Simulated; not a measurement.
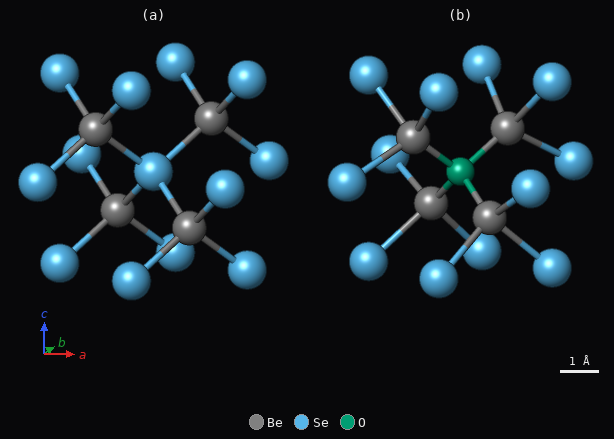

Left: perfect BeSe. Right: the same region with one point defect, after relaxing the atoms in a supercell of 54 sites. Style: ball-and-stick. Shown: the atoms within 3.8 Å of one point, slightly off an axis.

The calculation used DFT, PBE, plane-wave PAW, default files, scalar-relativistic. Settings: plane-wave cutoff 420 eV; k-point mesh 2 × 2 × 2; occupations fermi dirac; smearing width 0.01 eV; no spin polarisation. The axes drawn are those of the host's conventional cell.

What kind of defect was made?

A selenium atom is replaced by oxygen.

The charge state of the cell is 0.

How does the lattice respond?

In the host the Se atom has 4 Be at 2.24 Å; the O atom ends with 4 Be at 1.83 Å. Of the host's atoms, a beryllium atom moves furthest from its site, by 0.41 Å. Relaxing the atoms from the host's sites lowers the energy by 1.77 eV.

Timing: the run behind this (54 atoms in its input) needed 4.3 min on one thread of Arm Neoverse V2. The machine was shared with other jobs. The program was a development build.
